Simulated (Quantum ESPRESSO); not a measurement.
**A series of single points on CuI**

System: CuI (2 atoms in the cell).
Method: Kohn-Sham DFT of a periodic cell, PBE, SSSP 1.3 efficiency PBE, no spin polarisation (Quantum ESPRESSO 7.5).

The 7 runs differ only in the geometry, by an even scaling of the cell at fixed fractional positions. The structure derives from an entry of the Crystallography Open Database.

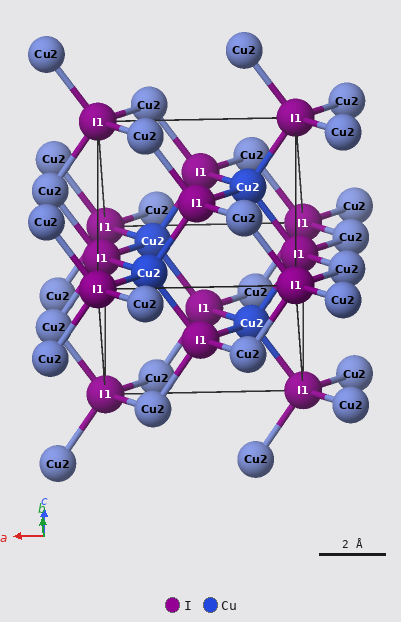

Figure 1. The structure of run 4 (ball-and-stick view of the cell 4 times as large as that of the calculation, set on its symmetry axes, seen at an oblique angle; neighbours outside the cell are drawn fainter; atoms are numbered from 1 in the order of the input).

**Input of run 4**
```
&CONTROL
  calculation = 'scf'
  prefix = 'pwscf'
  outdir = './tmp'
  pseudo_dir = './pseudo'
  tprnfor = .true.
  tstress = .true.
  disk_io = 'nowf'
/
&SYSTEM
  ibrav = 0
  nat = 2
  ntyp = 2
  ecutwfc = 55
  ecutrho = 440
  nbnd = 15
  occupations = 'smearing'
  smearing = 'fd'
  degauss = 0.00367493
/
&ELECTRONS
  conv_thr = 4d-10
  electron_maxstep = 120
  mixing_beta = 0.5
/
ATOMIC_SPECIES
I    126.9045 I.pbe-n-kjpaw_psl.0.2.UPF
Cu    63.5460 Cu.paw.z_11.ld1.psl.v1.0.0-low.upf
CELL_PARAMETERS angstrom
   0.0000000000    3.0315000000    3.0315000000
   3.0315000000    0.0000000000    3.0315000000
   3.0315000000    3.0315000000    0.0000000000
ATOMIC_POSITIONS crystal
I      0.0000000000    0.0000000000    0.0000000000
Cu     0.7500000000    0.7500000000    0.7500000000
K_POINTS automatic
8 8 8 0 0 0
```

Command:
```bash
OMP_NUM_THREADS=1 pw.x -in pw.in > pw.out
```

Run 2 differs from it as follows:
```diff
-   0.0000000000    3.0315000000    3.0315000000
-   3.0315000000    0.0000000000    3.0315000000
-   3.0315000000    3.0315000000    0.0000000000
+   0.0000000000    2.9905287613    2.9905287613
+   2.9905287613    0.0000000000    2.9905287613
+   2.9905287613    2.9905287613    0.0000000000
```

**Results, with one run withheld**

```tsv
run	volume per atom (Å³)	free energy per atom, from the lowest run given (meV)	pressure (GPa)	gap on the mesh (eV)
1	26.188	21.76	3.54	1.28
2	26.745	?	?	?
3	27.302	4.15	1.36	1.16
4	27.859	0.58	0.46	1.11
5	28.417	0.00	−0.33	1.06
6	28.974	2.01	−1.04	1.01
7	29.531	6.35	−1.66	0.96
```

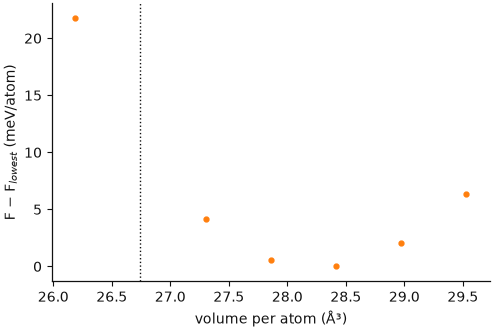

Figure 2. Free energy per atom of the runs given; the dotted line marks run 2.

Fit the runs given and predict run 2.

A cubic polynomial in V^(−2/3) (the Birch–Murnaghan form), fitted to the 6 runs given, misses them by at most 0.01 meV per atom. With x = V^(−2/3) − 0.10843 Å⁻², it reads F = 0.15368 + 863.55 x + 6.8236e+05 x² + 3.9915e+06 x³ (meV per atom). At run 2 it gives 11.06 meV per atom, and the run itself gives 11.05. The slope of the fit gives a pressure −dF/dV of 2.51 GPa there, and the run prints 2.38 GPa. The two needn't agree exactly: the fit is approximate, and the printed stress carries an error of its own. The fit has its minimum at 28.256 Å³ per atom, where V d²F/dV² gives 39.5 GPa: the bulk modulus at this level, since symmetry fixes the shape and the positions. The gap on the mesh goes, without turning, from 1.28 eV in run 1 to 0.96 eV in run 7; run 2 has 1.22 eV. These are gaps of this functional on this mesh, which can miss the band edges; they aren't the measured gap.

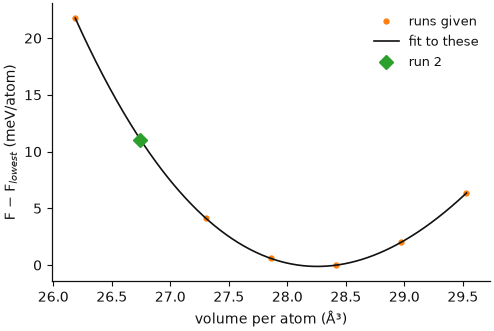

Figure 3. The fit and the withheld run.

**Some lines of the output (run 2)**
```
[...]
     number of k points=    29  Fermi-Dirac smearing, width (Ry)=  0.0037
     total energy              =    -592.01561481 Ry
     total energy              =    -592.01831344 Ry
     total energy              =    -592.02672393 Ry
     total energy              =    -592.02682583 Ry
     total energy              =    -592.02683146 Ry
     total energy              =    -592.02683202 Ry
     total energy              =    -592.02683208 Ry
     total energy              =    -592.02683209 Ry
     the Fermi energy is     6.9617 ev
!    total energy              =    -592.02683209 Ry
     The total energy is F=E-TS. E is the sum of the following terms:
     Computing stress (Cartesian axis) and pressure
          total   stress  (Ry/bohr**3)                   (kbar)     P=       23.84
```

Run times: 7 timed runs behind this (PBE single point; inputs of 2 atoms) took 23 to 25 s of wall time each (median 24 s), on one thread of Arm Neoverse V2. The hosts were shared with other jobs.
